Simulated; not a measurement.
Cell and atoms:

```xyz
9
Lattice="3.4048 0.0000 0.0000 -1.7024 2.9486 0.0000 0.0000 0.0000 25.1053" Properties=species:S:1:pos:R:3 pbc="T T T"
In    0.0000    0.0000    0.0000
In    0.0000    0.0000   19.5322
In    0.0000    1.9657   22.3099
In    1.7024    0.9829    8.3684
In    1.7024    0.9829    2.7954
In    0.0000    0.0000    5.5731
In    0.0000    1.9657   16.7369
In    0.0000    1.9657   11.1638
In    1.7024    0.9829   13.9415
```

> Interpret the file: composition, symmetry and coordination.

The element is indium. Space group: R-3m (No. 166). Lattice: rhombohedral (trigonal R). The prototype is α-samarium (9R) type. The cell holds nine atoms. The coordination, counted out to bonding distance, is In 12.

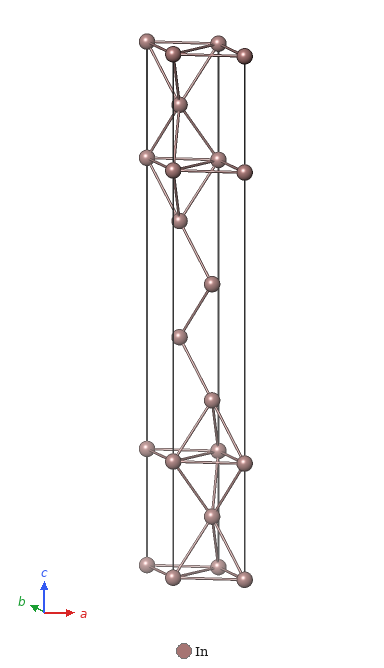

View slightly off an axis, drawn as a ball-and-stick model. Thin lines show the conventional unit cell, with boundary atoms drawn in all their periodic places. Colours: indium brown.

Provenance: a structure listed in the Materials Project. The cell was then strained or its atoms displaced on purpose. The program was used for an electronic-structure calculation on it.

Timing: the run behind this (3 atoms in its input) took 70 s on one thread of Intel Xeon 6975P-C (Granite Rapids), with a peak memory of 1.2 GiB. Launch command: `dft run input.yaml --threads 1 --pin off --max-ram 6144MiB --backend cpu --events-out ev --progress --plain --runs-dir out`. The host was shared, and the program was a development build.
